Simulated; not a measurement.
**Ni3Te4: a trial structure relaxed**

Aim: relax Ni3Te4 from this start, structure listed in a database for this formula (C2/m, No. 12), and see where it ends.

Method: DFT PBE, scalar-relativistic, plane waves, PAW.

## (1) The system as given

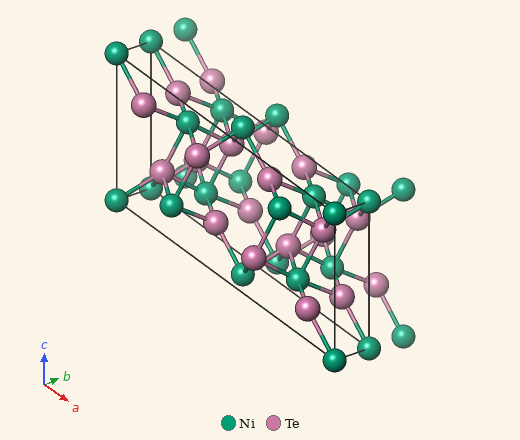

The starting structure, seen slightly off an axis (nickel teal, tellurium pink). 1×2×1 cells are drawn. Atoms on the faces are drawn again on the opposite ones. The cell drawn here is the conventional one.

Coordinates:

```xyz
7
Lattice="6.3176 -1.9764 0.0000 6.3176 1.9764 0.0000 -3.5521 0.0000 5.6971" Properties=species:S:1:pos:R:3 pbc="T T T"
Ni    0.0000    0.0000    0.0000
Ni    2.3358    0.0000    1.3643
Ni    6.7473    0.0000    4.3327
Te   -1.2154    0.0000    4.4623
Te    6.9151    0.0000    1.6749
Te    2.1680    0.0000    4.0221
Te   10.2985    0.0000    1.2347
```

## (2) A first look at the start

Input file input.yaml:

```yaml
crystal:
  lattice:
    - [6.3176238156, -1.97644255, 0.0]
    - [6.3176238156, 1.97644255, 0.0]
    - [-3.5521038404, 0.0, 5.6970593249]
  atoms:
    - { symbol: Ni, position: [0.0, 0.0, 0.0], spin: 2.0 }
    - { symbol: Ni, position: [0.25218933, 0.25218933, 0.23948145], spin: 2.0 }
    - { symbol: Ni, position: [0.74781067, 0.74781067, 0.76051855], spin: 2.0 }
    - { symbol: Te, position: [0.12400617, 0.12400617, 0.78326882] }
    - { symbol: Te, position: [0.6299372, 0.6299372, 0.29399797] }
    - { symbol: Te, position: [0.3700628, 0.3700628, 0.70600203] }
    - { symbol: Te, position: [0.87599383, 0.87599383, 0.21673118] }
basis:
  ecutwfc: 420
kpoints:
  mp_grid: { grid: [6, 6, 4] }
hamiltonian:
  xc: pbe
scf:
  occupations: { method: gaussian, width: 0.1 }
  lower_state_search: "off"
output:
  forces: true
  stress: true
  eigenvalues: true
  populations: true
magnetization:
  spin_polarized: true
```

The run is started by

```sh
$ dft run input.yaml --threads 4 --pin off --max-ram 8192MiB --backend cpu --events-out ev --progress --plain --runs-dir out
```

Output:

```text
[... 50 lines left out ...]
SCF 1 converged in 18 iterations: F = -45440.384392 eV  dr2 = 8.15e-9
SCF converged after 18 iterations
Magnetization: 0.0000 μB (59.0000 up, 59.0000 down)
Absolute magnetization: 0.0000 μB (∫|ρ↑−ρ↓|, with the PAW one-centre terms)
Spin contamination: 0.0000 ħ² per cell (⟨S²⟩ above its minimum at these occupations)
Per-site moments (μB) at R_I (Å): [(5.056250377522635e-6, 1.0901811979519749), (-2.2790815705544053e-6, 1.0620987300738778), (-2.2790815706104086e-6, 1.0620987300738778), (1.419896923164077e-7, 1.0620987300738778), (6.65857220479979e-8, 1.0932879281415337), (6.658572213315568e-8, 1.0932879281415342), (1.4198969228290642e-7, 1.0620987300738778)]
Free energy (F): -45440.384392 eV
Harris-Foulkes:  -45440.384392 eV  (|F-HF|=8.09e-9)
Internal energy: -45440.365435 eV  (E = F + TS)
E sigma→0 (E₀):  -45440.374914 eV
Entropy (-TS):   -0.018956 eV (-2.708 meV/atom)
Fermi energy:    13.600826 eV
--- Per-component energies (eV) ---
  E_band       = -1889.746664
  E_kinetic    = 1578.948651
  E_local      = -17882.104750  (includes V_loc(G=0)·N_el)
  E_nonlocal   = 683.230551
  E_hartree    = 8801.532813
  E_xc         = -752.511011
  E_vxc        = -746.165763  (∫ρ·V_xc dr)
  E_paw        = -23555.735898  (= ΣΔE_a)
  E_vpaw       = -3126.731481  (= ΣTr[D̂ρ^β])
  E_aug_tail   = 0.000840  (compensation charges beyond the density's cutoff)
  E_ewald      = -14313.726632
  E_smearing   = -0.018956  (= −TS)
  E_closure    = -0.000000  (closes the sum)
  Σ components = -45440.384392   (vs F -45440.384392, Δ=0.00e0)
--- Forces (eV/Å), atoms counted from 1 ---
  atom   1  Ni     0.00000000     0.00000000     0.00000000
  atom   2  Ni     0.01803867     0.00000000     0.00847702
  atom   3  Ni    -0.01803867    -0.00000000    -0.00847702
  atom   4  Te    -0.01934645    -0.00000000    -0.16512846
  atom   5  Te    -0.06021036     0.00000000     0.05955990
  atom   6  Te     0.06021036    -0.00000000    -0.05955990
  atom   7  Te     0.01934645     0.00000000     0.16512846
  max |Σ_I F_I| component: 3.47e-18 eV/Å
--- Stress (GPa, compression-positive) ---
        1.307891      -0.000000      -0.343696
       -0.000000       2.051530       0.000000
       -0.343696       0.000000       1.770547
  P = ⅓ Tr σ = 1.7100 GPa (17.100 kbar)
--- Band table (eV; the first three rows and the last of 94) ---
  k-point 0 ↑: bands = ["-89.7741", "-89.7741", "-89.6155", "-50.2213", "-50.2212", "-50.2091", "-50.2086", "-50.1483", "-50.1453", "-50.1202", "-50.0297", "-49.9676", "-23.9621", "-23.9573", "-23.9534", "-23.9469", "-23.9399", "-23.9371", "-23.9280", "-23.9265", "-23.9250", "-23.9213", "-23.9093", "-23.9047", "-23.8998", "-23.8941", "-23.8846", "-23.8814", "-23.8511", "-23.8484", "-23.8472", "-23.8435", "-0.4788", "1.9376", "1.9461", "2.6910", "6.7066", "6.8543", "7.4933", "9.4769", "9.5854", "9.9081", "10.3711", "10.4774", "10.7111", "11.2107", "11.3535", "11.3654", "11.5498", "11.6035", "11.6531", "11.7041", "11.9175", "12.6364", "12.6576", "12.8086", "13.3496", "13.4823", "13.6365", "14.2035", "14.7559", "14.8017", "15.2598", "16.5227", "17.1330", "17.1966", "18.3697", "19.3742", "19.3812", "19.5562", "20.0792", "21.5756", "22.1900", "22.6883", "22.7020"]
  k-point 1 ↑: bands = ["-89.7741", "-89.7741", "-89.6155", "-50.2213", "-50.2212", "-50.2091", "-50.2086", "-50.1483", "-50.1453", "-50.1202", "-50.0297", "-49.9676", "-23.9628", "-23.9586", "-23.9518", "-23.9462", "-23.9401", "-23.9366", "-23.9280", "-23.9264", "-23.9254", "-23.9209", "-23.9080", "-23.9041", "-23.9006", "-23.8959", "-23.8850", "-23.8813", "-23.8527", "-23.8487", "-23.8467", "-23.8418", "-0.2374", "1.3513", "2.0519", "2.5015", "7.1853", "7.3171", "8.0839", "9.5306", "9.5542", "9.8575", "10.3977", "10.4646", "10.6859", "10.9433", "11.1425", "11.2636", "11.5030", "11.5790", "11.6621", "11.7126", "12.0439", "12.3451", "12.3461", "12.6791", "13.0122", "13.4114", "13.7109", "13.8171", "14.4729", "14.8872", "14.9785", "16.4622", "17.4837", "17.6674", "18.3991", "19.7757", "19.9588", "19.9885", "20.3516", "20.6118", "21.3961", "21.8821", "21.9024"]
  k-point 2 ↑: bands = ["-89.7741", "-89.7741", "-89.6155", "-50.2213", "-50.2212", "-50.2090", "-50.2087", "-50.1483", "-50.1453", "-50.1202", "-50.0297", "-49.9676", "-23.9635", "-23.9594", "-23.9505", "-23.9456", "-23.9405", "-23.9361", "-23.9279", "-23.9262", "-23.9257", "-23.9206", "-23.9064", "-23.9030", "-23.9009", "-23.8990", "-23.8853", "-23.8812", "-23.8536", "-23.8497", "-23.8456", "-23.8407", "0.4088", "0.4739", "2.1901", "2.2208", "7.6759", "7.9672", "9.2025", "9.5110", "9.6957", "9.7315", "9.7506", "10.0404", "10.4256", "10.6324", "11.1113", "11.1192", "11.4768", "11.5293", "11.7322", "11.7569", "12.2065", "12.2241", "12.2626", "12.8718", "12.9145", "12.9875", "13.2616", "13.8753", "14.1085", "14.9148", "14.9571", "16.7385", "17.0495", "18.0325", "18.3560", "19.7741", "20.2314", "20.4939", "20.7026", "21.1925", "21.3247", "21.5092", "21.9328"]
  k-point 46 ↓: bands = ["-89.7741", "-89.7741", "-89.6155", "-50.2213", "-50.2212", "-50.2090", "-50.2087", "-50.1482", "-50.1453", "-50.1202", "-50.0297", "-49.9676", "-23.9623", "-23.9573", "-23.9534", "-23.9470", "-23.9386", "-23.9357", "-23.9283", "-23.9266", "-23.9262", "-23.9219", "-23.9078", "-23.9065", "-23.8999", "-23.8949", "-23.8841", "-23.8809", "-23.8508", "-23.8484", "-23.8472", "-23.8436", "0.3192", "0.6036", "2.1584", "2.1779", "7.5719", "8.3753", "8.8807", "9.4450", "9.5353", "10.1686", "10.1894", "10.2323", "10.4906", "10.6301", "10.6884", "11.0871", "11.4124", "11.4794", "11.7533", "11.7880", "11.8220", "11.9352", "11.9806", "12.3131", "12.9976", "13.0225", "13.2295", "14.4670", "14.5029", "15.0719", "15.1376", "17.2120", "17.5169", "17.9598", "18.0005", "19.7179", "19.9120", "20.1360", "20.3279", "20.7386", "20.7418", "21.3827", "22.2590"]
--- Löwdin populations: 7 sites ---
  site symbol       q [e]    m [muB]
     0     Ni     17.6232     0.0000
     1     Ni     17.6076    -0.0000
     2     Ni     17.6076    -0.0000
     3     Te     16.0545     0.0000
     4     Te     16.0973     0.0000
     5     Te     16.0973     0.0000
     6     Te     16.0545     0.0000
  spilling = 0.007270 (of n_electrons = 118.000000)
```

Wall time 21 s (4 threads of Intel Xeon Platinum 8488C (Sapphire Rapids), shared host); peak memory 1.1 GiB.

Per atom:

| atom | Löwdin electrons |
| --- | --- |
| Ni1 | 17.62 |
| Ni2 | 17.61 |
| Ni3 | 17.61 |
| Te4 | 16.05 |
| Te5 | 16.10 |
| Te6 | 16.10 |
| Te7 | 16.05 |

The Löwdin counts miss 0.86 of the 118 electrons, which the atomic orbitals do not span, so they are no charges.

The probe gives pressure 1.7 GPa, largest force 0.17 eV/Å, gap on this mesh none (metal). By this gap the next run takes a mesh of 10×10×8.

[end of part 1 of 2]
